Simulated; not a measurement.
## Geometry relaxation, with input and output: C8F (part 5 of 5)

Continued. System: C8F (slab, 9 atoms in the cell). Method: DFT PBEsol, scalar-relativistic, plane waves, PAW, spin-polarised; cutoff 420 eV, 12×8×1 k-mesh, Gaussian smearing of 0.05 eV, collinear spins. The structure derives from an entry of the Crystallography Open Database. The input holds or restrains some coordinates. It belongs to a series of runs on one base structure; here: F put at a top C site.

Geometry of the input (Å; fractional positions):
```
2.4589  0.0000  0.0000
-1.2295  3.6674  0.0000
0.0000  0.0000  25.9639
C  0.7968  0.5936  0.3274
C  0.3156  0.6312  0.3542
C  0.3530  0.7060  0.4078
C  0.8718  0.7436  0.4347
C  0.9115  0.8229  0.4887
C  0.4315  0.8629  0.5149
C  0.4746  0.9493  0.5703
C  0.9938  0.9876  0.5935
F  0.4746  0.9493  0.6220
```

## Trajectory as extended XYZ, continued
```
9
Lattice="2.4589 0.0000 0.0000 -1.2295 3.6674 0.0000 0.0000 0.0000 25.9639" Properties=species:S:1:pos:R:3:forces:R:3 step=14 energy=-2768.34855
C     1.2295    2.1769    8.5000    0.0055   0.5040   2.5648
C     0.0000    2.3149    9.1963    0.0326  -0.6914  -3.2537
C     0.0000    2.5891   10.5892   -0.0261   0.0854   1.0473
C     1.2295    2.7270   11.2855    0.3984   0.1483  -0.2192
C     1.2644    3.0949   12.6693    0.0794   0.0132  -0.0074
C     0.0460    3.3071   13.3404    0.0695   0.0522   0.1188
C     0.0574    3.8091   14.6994   -0.0896   0.0199  -0.0812
C     1.2937    4.0665   15.3076    2.6588   1.1766   2.7697
F    -0.6438    4.6543   16.6344   -3.1286  -1.3079  -2.9391
9
Lattice="2.4589 0.0000 0.0000 -1.2295 3.6674 0.0000 0.0000 0.0000 25.9639" Properties=species:S:1:pos:R:3:forces:R:3 step=15 energy=-2769.05542
C     1.2295    2.1769    8.5000    0.0067   0.5026   2.5559
C     0.0000    2.3149    9.1963    0.0412  -0.6923  -3.2499
C     0.0000    2.5891   10.5892   -0.0346   0.0948   1.0972
C     1.2295    2.7270   11.2855    0.5091   0.2242   0.0370
C     1.2731    3.0995   12.6759    0.1195   0.0663   0.0947
C     0.0588    3.3163   13.3550    0.1442   0.1225   0.2705
C     0.0953    3.8266   14.7253    0.4081  -0.4592  -1.2119
C     1.3463    4.0899   15.3501    0.6867  -0.5914  -1.4118
F    -0.7881    4.6035   16.5133   -1.8808   0.7325   1.8184
9
Lattice="2.4589 0.0000 0.0000 -1.2295 3.6674 0.0000 0.0000 0.0000 25.9639" Properties=species:S:1:pos:R:3:forces:R:3 step=16 energy=-2769.36945
C     1.2295    2.1769    8.5000    0.0058   0.5011   2.5435
C     0.0000    2.3149    9.1963    0.0371  -0.6926  -3.2347
C     0.0000    2.5891   10.5892   -0.0300   0.0789   1.0550
C     1.2295    2.7270   11.2855    0.4441   0.1914  -0.1623
C     1.2704    3.1018   12.6690    0.1120   0.0014  -0.0183
C     0.0540    3.3165   13.3411   -0.1984   0.0946   0.1697
C     0.0666    3.8184   14.6985    0.0569  -0.0217  -0.0947
C     1.3040    4.0764   15.3276    0.6555  -0.0605  -0.1280
F    -0.9790    4.5916   16.5500   -1.0830  -0.0927  -0.1303
9
Lattice="2.4589 0.0000 0.0000 -1.2295 3.6674 0.0000 0.0000 0.0000 25.9639" Properties=species:S:1:pos:R:3:forces:R:3 step=17 energy=-2769.47802
C     1.2295    2.1769    8.5000    0.0040   0.5010   2.5386
C     0.0000    2.3149    9.1963    0.0269  -0.6950  -3.2262
C     0.0000    2.5891   10.5892   -0.0216   0.0648   1.0306
C     1.2295    2.7270   11.2855    0.3164   0.1858  -0.2862
C     1.2598    3.1059   12.6642    0.0953  -0.0167  -0.0769
C     0.0399    3.3221   13.3323   -0.3079   0.0113   0.0024
C     0.0469    3.8133   14.6820   -0.0331   0.0805   0.2100
C     1.2783    4.0626   15.3129   -0.0267  -0.1652  -0.3101
F    -1.1737    4.5528   16.5437   -0.0535   0.0336   0.1179
9
Lattice="2.4589 0.0000 0.0000 -1.2295 3.6674 0.0000 0.0000 0.0000 25.9639" Properties=species:S:1:pos:R:3:forces:R:3 step=18 energy=-2769.49232
C     1.2295    2.1769    8.5000    0.0012   0.5013   2.5491
C     0.0000    2.3149    9.1963    0.0061  -0.6857  -3.2311
C     0.0000    2.5891   10.5892   -0.0051   0.0939   1.0212
C     1.2295    2.7270   11.2855    0.0738   0.1371  -0.3295
C     1.2365    3.0847   12.6683    0.1126  -0.0203  -0.0546
C     0.0113    3.2827   13.3414   -0.1663   0.0038  -0.0281
C     0.0128    3.7212   14.7075    0.0346   0.0166   0.0968
C     1.2436    3.9378   15.3452   -0.0624   0.0111   0.1203
F    -1.2167    4.3717   16.6042    0.0056  -0.0577  -0.1441
9
Lattice="2.4589 0.0000 0.0000 -1.2295 3.6674 0.0000 0.0000 0.0000 25.9639" Properties=species:S:1:pos:R:3:forces:R:3 step=19 energy=-2769.49796
C     1.2295    2.1769    8.5000   -0.0009   0.5001   2.5570
C     0.0000    2.3149    9.1963   -0.0052  -0.6730  -3.2396
C     0.0000    2.5891   10.5892    0.0034   0.1328   1.0155
C     1.2295    2.7270   11.2855   -0.0624   0.0707  -0.3407
C     1.2234    3.0572   12.6743    0.0477   0.0011   0.0174
C    -0.0063    3.2345   13.3541   -0.0154  -0.0093   0.0278
C    -0.0088    3.6160   14.7398    0.0430  -0.0030  -0.0035
C     1.2209    3.8036   15.3865   -0.0229   0.0307   0.0732
F    -1.2396    4.1864   16.6610    0.0127  -0.0500  -0.1073
9
Lattice="2.4589 0.0000 0.0000 -1.2295 3.6674 0.0000 0.0000 0.0000 25.9639" Properties=species:S:1:pos:R:3:forces:R:3 step=20 energy=-2769.49979
C     1.2295    2.1769    8.5000   -0.0008   0.4987   2.5620
C     0.0000    2.3149    9.1963   -0.0047  -0.6606  -3.2463
C     0.0000    2.5891   10.5892    0.0034   0.1669   1.0116
C     1.2295    2.7270   11.2855   -0.0559   0.0034  -0.3284
C     1.2241    3.0338   12.6796   -0.0019  -0.0011   0.0126
C    -0.0067    3.1944   13.3634    0.0372   0.0129   0.0230
C    -0.0082    3.5410   14.7582    0.0082  -0.0082  -0.0178
C     1.2210    3.7102   15.4096    0.0025   0.0249   0.0986
F    -1.2395    4.0529   16.6955    0.0120  -0.0369  -0.1153
9
Lattice="2.4589 0.0000 0.0000 -1.2295 3.6674 0.0000 0.0000 0.0000 25.9639" Properties=species:S:1:pos:R:3:forces:R:3 step=21 energy=-2769.50056
C     1.2295    2.1769    8.5000   -0.0002   0.4981   2.5648
C     0.0000    2.3149    9.1963   -0.0011  -0.6546  -3.2500
C     0.0000    2.5891   10.5892    0.0010   0.1852   1.0094
C     1.2295    2.7270   11.2855   -0.0135  -0.0250  -0.3220
C     1.2282    3.0210   12.6824   -0.0174   0.0050   0.0032
C    -0.0020    3.1722   13.3682    0.0255  -0.0060   0.0225
C    -0.0023    3.4905   14.7694   -0.0122  -0.0024  -0.0183
C     1.2268    3.6448   15.4245    0.0119   0.0230   0.0628
F    -1.2330    3.9584   16.7168    0.0060  -0.0233  -0.0725
9
Lattice="2.4589 0.0000 0.0000 -1.2295 3.6674 0.0000 0.0000 0.0000 25.9639" Properties=species:S:1:pos:R:3:forces:R:3 step=22 energy=-2769.50068
C     1.2295    2.1769    8.5000    0.0000   0.4977   2.5655
C     0.0000    2.3149    9.1963   -0.0002  -0.6519  -3.2510
C     0.0000    2.5891   10.5892    0.0002   0.1928   1.0076
C     1.2295    2.7270   11.2855   -0.0024  -0.0398  -0.3206
C     1.2292    3.0160   12.6834   -0.0063  -0.0066   0.0010
C    -0.0004    3.1628   13.3701    0.0076   0.0144   0.0006
C    -0.0005    3.4750   14.7720   -0.0024  -0.0044  -0.0090
C     1.2289    3.6257   15.4280    0.0017  -0.0049   0.0100
F    -1.2303    3.9276   16.7214    0.0018   0.0027  -0.0040
```

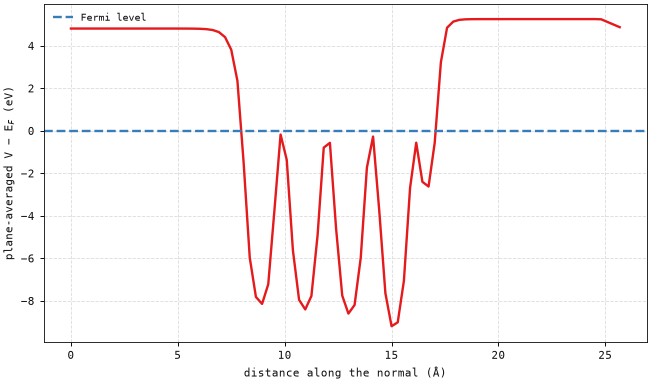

Fig. 1: Plane average of the electrostatic potential energy of an electron across the cell, from the Fermi level. The vacuum level lies 5.25 eV above the Fermi level on the upper side and 4.80 eV on the lower.

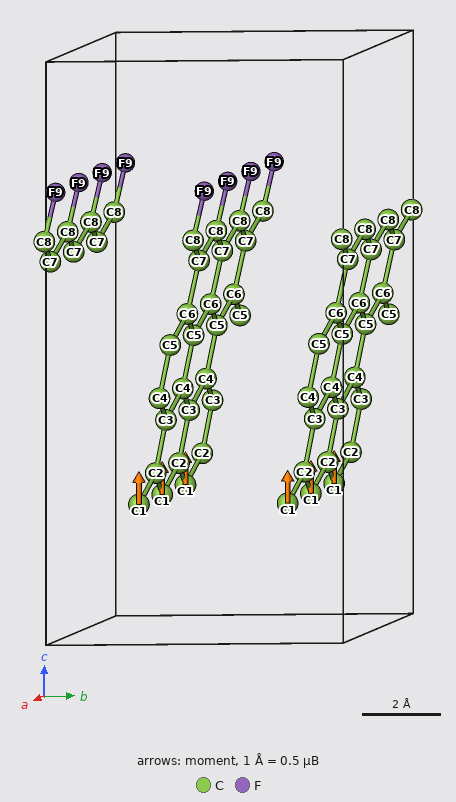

Fig. 2: Magnetic moments of the sites as orange arrows (ball-and-stick view of the 3 × 2 repeat of the cell, with the vacuum cut short, seen slightly off an axis; atoms are numbered from 1 in the order of the input); small moments hardly show. The run is collinear, so the axis drawn is arbitrary. Site moments: C1 (0.44 μB); C8 (0.07 μB); C3 (0.06 μB). They are counted near the atoms and needn't add up to the moment of the cell.

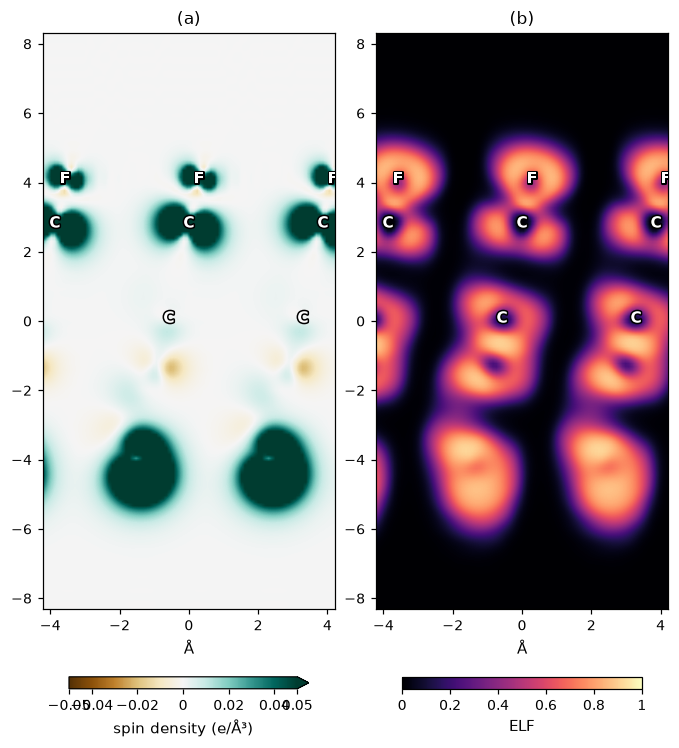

Fig. 3: (a) spin density (up minus down); (b) electron localisation function on the (100) plane of the calculation cell, a cut from vacuum to vacuum. Atoms in the plane: C and F. C–F (1.33 Å): the ELF peaks at about 0.85 between the atoms (a polar covalent bond). The largest spin moments sit on C: +0.4 μB in one cell of 9 atoms. The cell of the calculation (9 atoms) carries 1.5 μB net. The plotted fields are those of the smooth pseudo-waves, so they aren't physical inside the PAW spheres.

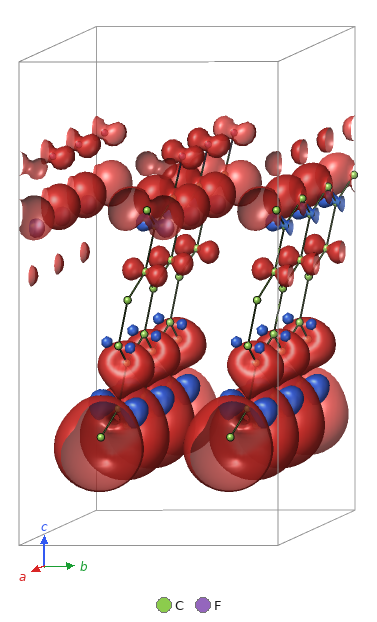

Fig. 4: Isosurfaces of the spin density (up minus down) at +0.02 (red) and −0.02 e/Å³ (blue), seen slightly off an axis. Sticks mark near contacts. The largest spin moments sit on C: +0.4 μB in one cell of 9 atoms. The cell of the calculation (9 atoms) carries 1.5 μB net.

## Summary

```csv
quantity,value
outcome,converged under the restraints of the input
electrons treated,39
free energy,−2769.5007 eV
"work function, top face",5.25 eV
"work function, bottom face",4.80 eV
Fermi energy,−0.936 eV
gap on the k-point mesh,none (metallic)
net moment of the cell,1.50 μB
integrated absolute moment,1.66 μB
final volume,234.14 Å³
work function (upper face),5.25 eV
"largest force (length of the vector) at the end, held atoms and coordinates included",3.316 eV/Å
wall time,17 min (CPU time 32 min)
peak memory,1 GiB
```

The electronic state found may not be the lowest one. Notes on the run: a screening estimate came out negative during mixing; the structure was made exactly symmetric; the k-point mesh lowers the symmetry that the run can use; the exchange-correlation potential is rough where the density is thin.

Hardware used: 2 threads of AMD EPYC 7R43 (Zen 3). The host was shared, and the program was a development build.
